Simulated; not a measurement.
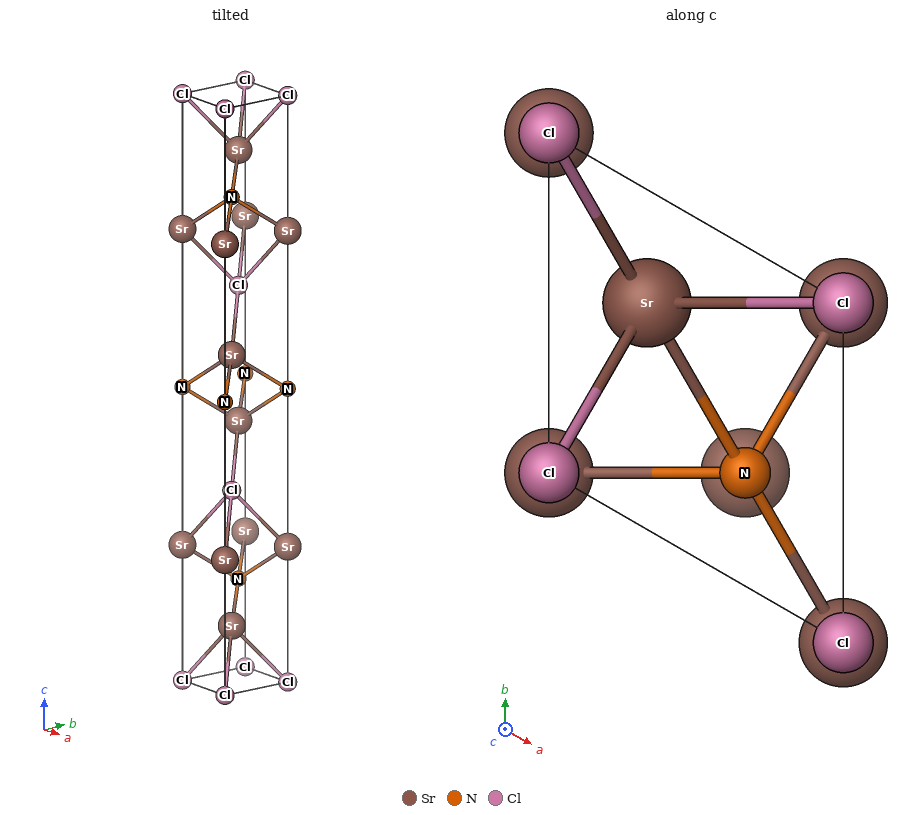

The crystal in a ball-and-stick representation, seen slightly off an axis and along the c axis. Lines trace the edges of the conventional unit cell.

Sr₂NCl, space group R-3m (No. 166), a = 3.58 Å, b = 3.58 Å, c = 20.06 Å, α = 90.00°, β = 90.00°, γ = 120.00°.

Computed with DFT LDA, scalar-relativistic, plane waves, PAW. Settings: wavefunction cutoff 420 eV, k-points about 0.17 Å⁻¹ apart, Gaussian smearing of 0.05 eV, no spin polarisation.

> Is it conducting or gapped at this level?

A semiconductor at this level, with a gap of 1.36 eV on the k-mesh (the true edges may lie between mesh points, so the gap can be somewhat smaller).

> Which way would the volume go on relaxing?

The computed pressure is 13.3 GPa (compressed: it would expand). The stress isn't hydrostatic: its largest component is 13.8 GPa in size.

The initial geometry was a structure as deposited in the Crystallography Open Database. The cell was then strained or its atoms displaced on purpose. It was the input of a calculation with the program.

At this level of theory the run's own cell isn't at rest (compressed, at 13 GPa and force components up to 0.8 eV/Å), so its distances can differ from those at equilibrium, the more so the softer the solid.

The LDA single point behind this (4 atoms in its input) took 21 s of wall time on one thread of Arm Neoverse V1, with a peak memory of 0.45 GiB. Launch command: `dft run input.yaml --threads 1 --pin off --max-ram 2560MiB --backend cpu --events-out ev --progress --plain --runs-dir out`. The host was shared, and the program was a development build.
